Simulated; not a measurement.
# Run report: Ti24O5, single-point calculation (part 2 of 2)

Continued. System: Ti24O5 (slab, 29 atoms in the cell). Method: DFT PBE, scalar-relativistic, plane waves, PAW, no spin polarisation; cutoff 420 eV, 5×5×1 k-mesh, Gaussian smearing of 0.1 eV. The structure derives from an entry of the Crystallography Open Database. It belongs to a series of runs on one base structure; here: (1 1 1) slab cut from the bulk.

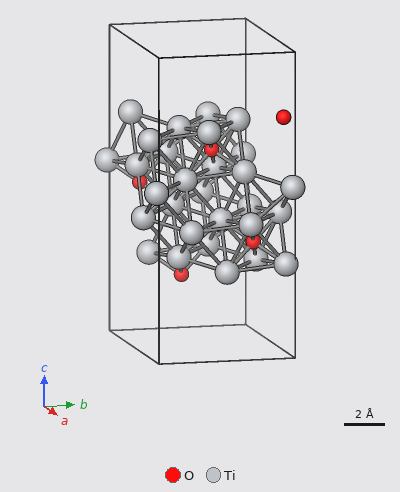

Fig. 1: The input geometry (ball-and-stick view of the cell of the calculation, with the vacuum cut short, seen slightly off an axis). An atom can appear more than once, as a periodic image.

## The program's output, continued
```
--- Forces (eV/Å), atoms counted from 1 ---
  atom   1  O     -0.76453498    -0.62784362     2.54634492
  atom   2  Ti     1.49885783     1.23087675    -0.64357001
  atom   3  Ti     0.28104083    -0.08128743     0.91153834
  atom   4  Ti    -0.02508210     0.29148325     0.91153834
  atom   5  Ti     0.21879015    -0.98242106    -1.04982659
  atom   6  Ti    -0.92111783     0.40566268    -1.04982659
  atom   7  Ti    -0.40993968    -0.33664649     0.15996244
  atom   8  O     -0.10112527    -0.08304506    -0.34586404
  atom   9  Ti     0.04300364     0.03531501    -0.26809655
  atom  10  Ti     0.12653150     0.02128205    -0.34121345
  atom  11  Ti     0.04548208     0.11997719    -0.34121345
  atom  12  Ti     0.10847831    -0.06848340    -0.24070080
  atom  13  Ti    -0.04608041     0.11972517    -0.24070080
  atom  14  Ti    -0.05589661    -0.04590285    -0.22408621
  atom  15  O      0.00000046     0.00000037    -0.00000025
  atom  16  Ti     0.05589621     0.04590251     0.22408608
  atom  17  Ti     0.04609228    -0.11972916     0.24071157
  atom  18  Ti    -0.10847992     0.06849582     0.24071157
  atom  19  Ti    -0.04548436    -0.11997665     0.34121038
  atom  20  Ti    -0.12653141    -0.02128439     0.34121038
  atom  21  Ti    -0.04301638    -0.03532547     0.26810053
  atom  22  O      0.10112743     0.08304684     0.34586409
  atom  23  Ti     0.40995293     0.33665737    -0.15996852
  atom  24  Ti     0.92112214    -0.40566128     1.04982636
  atom  25  Ti    -0.21878793     0.98242502     1.04982636
  atom  26  Ti     0.02508340    -0.29149714    -0.91155069
  atom  27  Ti    -0.28105420     0.08129141    -0.91155069
  atom  28  Ti    -1.49886113    -1.23087946     0.64357035
  atom  29  O      0.76453611     0.62784455    -2.54634452
  max |Σ_I F_I| component: 1.14e-5 eV/Å
--- Stress (GPa, compression-positive) ---
       -2.411773       0.295898       0.164352
        0.295898      -2.529098       0.134967
        0.164352       0.134967      -1.909027
  P = ⅓ Tr σ = -2.2833 GPa (-22.833 kbar)
--- Band table (eV; the first three rows and the last of 9) ---
  k-point 0: bands = ["-54.2929", "-54.2926", "-54.2612", "-54.2612", "-54.2563", "-54.2563", "-54.1717", "-54.1710", "-54.1538", "-54.1537", "-54.0779", "-54.0766", "-54.0073", "-53.9477", "-53.9458", "-53.9436", "-53.9367", "-53.9241", "-53.9229", "-53.9202", "-53.9177", "-53.9113", "-53.9054", "-53.9028", "-30.8644", "-30.8490", "-30.7352", "-30.7283", "-30.7200", "-30.7103", "-30.6402", "-30.6251", "-30.6229", "-30.6153", "-30.6059", "-30.6040", "-30.5986", "-30.5839", "-30.5687", "-30.5428",
      "-30.5386", "-30.5386", "-30.5307", "-30.5173", "-30.5131", "-30.5113", "-30.4715", "-30.4650", "-30.4614", "-30.4515", "-30.4439", "-30.4016", "-30.3985", "-30.3878", "-30.3828", "-30.3826", "-30.3694", "-30.3601", "-30.3422", "-30.3392", "-30.3372", "-30.3295", "-30.3157", "-30.3009", "-30.2849", "-30.2844", "-30.2720", "-30.2496", "-30.2488", "-30.2255", "-30.2174", "-30.2130", "-30.1998", "-30.1905", "-30.1693", "-30.1673", "-30.1638", "-30.1448", "-30.1400", "-30.1370",
      "-30.1364", "-30.1216", "-30.0985", "-30.0895", "-30.0892", "-30.0736", "-30.0617", "-30.0555", "-30.0522", "-30.0458", "-30.0319", "-30.0289", "-30.0247", "-30.0125", "-29.9810", "-29.9644", "-17.8566", "-17.8452", "-17.7760", "-15.3601", "-15.3601", "-4.2918", "-4.2660", "-4.2565", "-4.2341", "-4.2336", "-4.2323", "-4.1898", "-4.1596", "-4.1504", "-2.2458", "-1.6422", "-1.6321", "-1.6298", "-1.6233", "-1.6174", "-1.2983", "-0.8204", "0.1382", "0.4197",
      "0.4577", "0.4828", "0.5719", "0.7184", "0.8343", "0.9260", "0.9714", "0.9908", "1.0720", "1.2661", "1.2836", "1.3091", "1.3225", "1.3927", "1.4151", "1.4339", "1.5842", "1.6160", "1.6413", "1.7103", "1.7999", "1.8031", "1.8588", "1.8762", "2.0432", "2.0688", "2.1495", "2.1743", "2.2239", "2.2254", "2.2551", "2.3757", "2.4013", "2.4514", "2.5935", "2.5991", "2.7811", "2.8350", "2.9796", "2.9878",
      "3.0163", "3.0743", "3.0762", "3.0847", "3.0985", "3.1301", "3.1804", "3.2467", "3.2663", "3.4019", "3.4114", "3.4846", "3.5220", "3.5283", "3.5629", "3.6090", "3.6406", "3.7071", "3.7646", "3.7792", "3.8717", "3.9458", "3.9731", "3.9804", "4.0267", "4.0401", "4.1289", "4.1772", "4.2071", "4.2260", "4.3058"]
  k-point 1: bands = ["-54.2908", "-54.2905", "-54.2662", "-54.2662", "-54.2533", "-54.2533", "-54.1718", "-54.1712", "-54.1539", "-54.1539", "-54.0774", "-54.0763", "-54.0037", "-53.9603", "-53.9423", "-53.9413", "-53.9360", "-53.9281", "-53.9220", "-53.9191", "-53.9155", "-53.9130", "-53.9044", "-53.9000", "-30.8638", "-30.8518", "-30.7354", "-30.7307", "-30.7117", "-30.6998", "-30.6435", "-30.6359", "-30.6312", "-30.6231", "-30.6191", "-30.5877", "-30.5870", "-30.5773", "-30.5729", "-30.5646",
      "-30.5416", "-30.5335", "-30.5271", "-30.5204", "-30.5031", "-30.4984", "-30.4797", "-30.4760", "-30.4651", "-30.4591", "-30.4239", "-30.4044", "-30.3964", "-30.3924", "-30.3791", "-30.3688", "-30.3581", "-30.3557", "-30.3523", "-30.3443", "-30.3337", "-30.3280", "-30.3212", "-30.3028", "-30.2835", "-30.2789", "-30.2721", "-30.2678", "-30.2459", "-30.2236", "-30.2143", "-30.2054", "-30.2001", "-30.1857", "-30.1817", "-30.1686", "-30.1562", "-30.1484", "-30.1404", "-30.1289",
      "-30.1189", "-30.1170", "-30.1068", "-30.0944", "-30.0841", "-30.0761", "-30.0714", "-30.0558", "-30.0523", "-30.0397", "-30.0367", "-30.0260", "-30.0198", "-30.0126", "-29.9912", "-29.9757", "-17.8552", "-17.8459", "-17.7762", "-15.3600", "-15.3600", "-4.3051", "-4.2881", "-4.2470", "-4.2461", "-4.2263", "-4.2154", "-4.1765", "-4.1585", "-4.1547", "-2.1067", "-1.6886", "-1.6311", "-1.6221", "-1.6193", "-1.5561", "-1.2790", "-0.7249", "-0.0883", "0.2259",
      "0.4339", "0.4988", "0.5392", "0.7543", "0.8196", "0.9156", "0.9916", "1.0848", "1.1575", "1.1607", "1.2052", "1.3175", "1.3843", "1.4152", "1.4436", "1.4792", "1.5653", "1.6135", "1.6320", "1.7288", "1.7982", "1.8440", "1.8610", "1.9489", "1.9883", "2.0809", "2.1000", "2.1554", "2.1917", "2.2256", "2.2911", "2.4082", "2.4329", "2.4895", "2.5292", "2.5773", "2.7567", "2.8227", "2.9331", "2.9606",
      "3.0035", "3.0266", "3.0548", "3.0985", "3.1253", "3.1474", "3.1953", "3.2201", "3.2556", "3.3098", "3.3353", "3.4506", "3.4814", "3.5282", "3.6009", "3.6293", "3.6738", "3.7049", "3.7596", "3.7739", "3.8547", "3.8741", "3.9423", "3.9479", "3.9757", "4.0065", "4.0734", "4.1365", "4.1741", "4.1970", "4.2214"]
  k-point 2: bands = ["-54.2857", "-54.2855", "-54.2736", "-54.2735", "-54.2511", "-54.2511", "-54.1719", "-54.1716", "-54.1542", "-54.1541", "-54.0765", "-54.0760", "-53.9935", "-53.9776", "-53.9394", "-53.9389", "-53.9347", "-53.9305", "-53.9262", "-53.9227", "-53.9146", "-53.9066", "-53.9039", "-53.8973", "-30.8622", "-30.8574", "-30.7353", "-30.7340", "-30.6892", "-30.6811", "-30.6607", "-30.6444", "-30.6285", "-30.6250", "-30.6192", "-30.6078", "-30.5994", "-30.5826", "-30.5759", "-30.5679",
      "-30.5450", "-30.5342", "-30.5209", "-30.5200", "-30.4981", "-30.4946", "-30.4757", "-30.4644", "-30.4566", "-30.4450", "-30.4294", "-30.4123", "-30.4018", "-30.3879", "-30.3807", "-30.3761", "-30.3671", "-30.3582", "-30.3532", "-30.3356", "-30.3259", "-30.3201", "-30.3145", "-30.3068", "-30.2818", "-30.2794", "-30.2718", "-30.2540", "-30.2462", "-30.2349", "-30.2261", "-30.2030", "-30.2017", "-30.1775", "-30.1749", "-30.1687", "-30.1552", "-30.1488", "-30.1325", "-30.1249",
      "-30.1171", "-30.1144", "-30.0989", "-30.0929", "-30.0815", "-30.0766", "-30.0643", "-30.0556", "-30.0527", "-30.0486", "-30.0416", "-30.0304", "-30.0209", "-30.0151", "-30.0027", "-29.9924", "-17.8523", "-17.8477", "-17.7765", "-15.3598", "-15.3598", "-4.3272", "-4.3028", "-4.2636", "-4.2312", "-4.2189", "-4.1981", "-4.1756", "-4.1607", "-4.1420", "-1.8341", "-1.7319", "-1.6231", "-1.6141", "-1.5752", "-1.5079", "-1.1674", "-0.7305", "-0.4346", "0.0051",
      "0.4293", "0.4846", "0.5987", "0.7571", "0.8269", "0.9155", "0.9346", "0.9818", "1.1366", "1.2060", "1.2525", "1.2750", "1.4223", "1.4710", "1.4981", "1.5310", "1.5803", "1.6277", "1.6975", "1.7243", "1.7528", "1.8345", "1.8409", "1.9156", "2.0170", "2.0924", "2.1335", "2.1501", "2.1921", "2.2659", "2.3444", "2.3791", "2.4307", "2.5242", "2.5452", "2.6517", "2.7407", "2.7695", "2.7913", "2.8580",
      "2.8993", "2.9848", "3.0289", "3.0886", "3.1097", "3.1531", "3.1744", "3.2364", "3.2767", "3.3010", "3.3299", "3.3984", "3.4343", "3.4492", "3.5697", "3.6203", "3.6446", "3.6952", "3.7337", "3.7612", "3.8105", "3.8345", "3.8478", "3.8785", "3.9115", "3.9726", "4.0031", "4.0789", "4.1169", "4.1495", "4.1583"]
  k-point 8: bands = ["-54.2854", "-54.2853", "-54.2696", "-54.2695", "-54.2550", "-54.2550", "-54.1751", "-54.1746", "-54.1515", "-54.1513", "-54.0760", "-54.0759", "-53.9793", "-53.9776", "-53.9624", "-53.9494", "-53.9380", "-53.9266", "-53.9216", "-53.9191", "-53.9064", "-53.9058", "-53.9017", "-53.8984", "-30.8577", "-30.8536", "-30.7359", "-30.7326", "-30.6948", "-30.6814", "-30.6493", "-30.6356", "-30.6224", "-30.6189", "-30.5939", "-30.5828", "-30.5816", "-30.5670", "-30.5579", "-30.5531",
      "-30.5409", "-30.5260", "-30.5252", "-30.5173", "-30.5125", "-30.5059", "-30.4929", "-30.4901", "-30.4683", "-30.4546", "-30.4433", "-30.4309", "-30.4261", "-30.4175", "-30.4071", "-30.3865", "-30.3635", "-30.3624", "-30.3593", "-30.3386", "-30.3224", "-30.3154", "-30.3130", "-30.2889", "-30.2766", "-30.2712", "-30.2653", "-30.2609", "-30.2556", "-30.2430", "-30.2292", "-30.2234", "-30.2005", "-30.1910", "-30.1797", "-30.1781", "-30.1491", "-30.1467", "-30.1385", "-30.1284",
      "-30.1270", "-30.1030", "-30.0959", "-30.0929", "-30.0896", "-30.0624", "-30.0605", "-30.0597", "-30.0436", "-30.0340", "-30.0250", "-30.0171", "-30.0096", "-30.0047", "-30.0004", "-29.9930", "-17.8508", "-17.8484", "-17.7763", "-15.3595", "-15.3595", "-4.3796", "-4.3193", "-4.2596", "-4.2338", "-4.2119", "-4.1970", "-4.1602", "-4.1470", "-4.1146", "-1.7091", "-1.6874", "-1.6649", "-1.6587", "-1.4807", "-1.4796", "-0.7162", "-0.6010", "-0.5757", "-0.0111",
      "0.1267", "0.1729", "0.3776", "0.7558", "0.8753", "0.9445", "0.9618", "1.0807", "1.1193", "1.1998", "1.2547", "1.3096", "1.3259", "1.4454", "1.4618", "1.5346", "1.5993", "1.6434", "1.6884", "1.7164", "1.7229", "1.7827", "1.7899", "1.9672", "2.0268", "2.0774", "2.1145", "2.1562", "2.2261", "2.3238", "2.3571", "2.3824", "2.4777", "2.5159", "2.5184", "2.6235", "2.6240", "2.6747", "2.7508", "2.8309",
      "2.8761", "2.9599", "2.9907", "3.0333", "3.1120", "3.1395", "3.1684", "3.2403", "3.3234", "3.3673", "3.3992", "3.4024", "3.4450", "3.4656", "3.5371", "3.5950", "3.6149", "3.6370", "3.6476", "3.6990", "3.7132", "3.7300", "3.7884", "3.8302", "3.8507", "3.9108", "3.9964", "4.0404", "4.0570", "4.1062", "4.1628"]
```

## Results in brief

| quantity | value |
| --- | --- |
| outcome | converged |
| electrons treated | 318 |
| free energy | −62831.5198 eV |
| work function, top face | 3.98 eV |
| work function, bottom face | 3.98 eV |
| Fermi energy | 2.843 eV |
| gap on the k-point mesh | none (metallic) |
| work function (upper face) | 3.98 eV |
| largest force (length of the vector) | 2.732 eV/Å |
| hardware | 4 threads of Intel Xeon (Granite Rapids), 32 GiB of memory available, shared host |
| wall time | 52 s (CPU time 3.4 min) |
| peak memory | 4.5 GiB |

## Notes

Warnings of the run: the exchange-correlation potential is rough where the density is thin.
